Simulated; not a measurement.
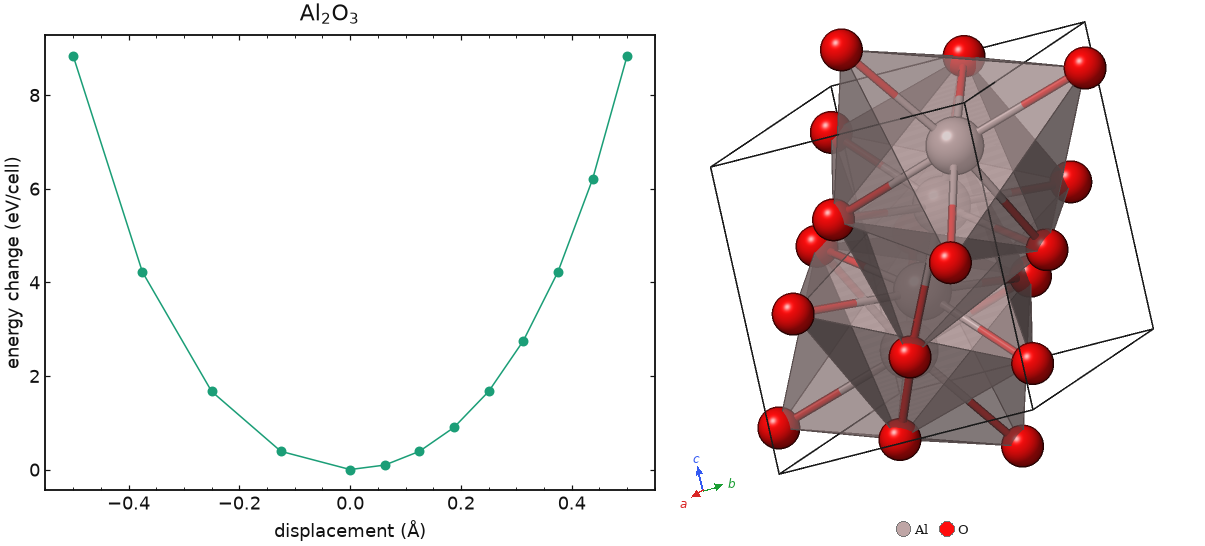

The picture above shows the energy change against displacement for Al₂O₃, space group R-3c (No. 167). The cell is drawn beside the plot.

Starting cell:
```xyz
10
Lattice="2.3796 1.3738 4.3316 -2.3796 1.3738 4.3316 0.0000 -2.7477 4.3316" Properties=species:S:1:pos:R:3 pbc="T T T"
Al    0.0000    0.0000   11.0706
Al    0.0000    0.0000    8.4218
Al    0.0000    0.0000    1.9243
Al    0.0000    0.0000    4.5731
O    -0.9214   -1.3738    5.4145
O     1.6505   -0.1111    5.4145
O    -0.7291    1.4849    5.4145
O     0.9214    1.3738    7.5804
O    -1.6505    0.1111    7.5804
O     0.7291   -1.4849    7.5804
```

How it was computed, with an electronic-structure code: all atoms of one element of a crystal moved along a line, all else fixed, by plane-wave density functional theory with PAW datasets, free energies less that of the undisturbed cell, pressure positive in compression; scalar-relativistic. Level: r2SCAN, no spin polarisation.

- wave cutoff: 500 eV
- k mesh: 6×6×6
- occupations: Gaussian
- smearing width: 0.05 eV
- k shift: (0, 0, 0) (mesh steps)
- start: relaxed
- moved element: O
- direction: (0.4965, −0.7402, 0.4534) (Cartesian unit vector)

The points at displacement −0.375, −0.125, 0.25 and 0.5 follow from computed ones by symmetry.

From this curve and the settings, what does the calculation give for the force along the direction (sum over moved atoms), pressure and gap on the k mesh at the same points?

The force along the direction (sum over moved atoms) falls from 48.6 eV/Å at displacement −0.5000 Å to −48.6 eV/Å at 0.5000 Å, and changes sign near 0.00 Å. The pressure goes from 48.0 GPa at displacement −0.5000 Å to 48.0 GPa at 0.5000 Å, not monotonically, with a low of 0.0 GPa at 0.0000 Å. The gap on the k mesh stays open and runs from 6.319 eV at displacement −0.5000 Å to 6.319 eV at 0.5000 Å, with its largest value, 7.135 eV, at 0.0000 Å.

```csv
displacement (Å),force along the direction (sum over moved atoms) (eV/Å),pressure (GPa),gap on the k mesh (eV)
-0.5000,48.6,48.0,6.319
-0.3750,27.2,25.0,6.593
-0.2500,14.6,10.6,6.847
-0.1250,6.4,2.5,7.053
0.0000,0.0,0.0,7.135
0.0625,-3.1,0.6,7.115
0.1250,-6.4,2.5,7.053
0.1875,-10.1,5.8,6.959
0.2500,-14.6,10.6,6.847
0.3125,-20.2,16.9,6.725
0.3750,-27.2,25.0,6.593
0.4375,-36.4,35.2,6.456
0.5000,-48.6,48.0,6.319
```

Time and hardware: 9 of the runs behind this (r2SCAN single point; inputs of 10 atoms) took 3.2 to 15 s of wall time each (median 13 s), on 2 threads of AMD EPYC 9R45 (Zen 5). Launch command: `dft run input.yaml --threads 2 --pin off --max-ram 5120MiB --backend cpu --events-out ev --progress --plain --runs-dir out`. The hosts were shared, so the times are rough. The program was a development build.
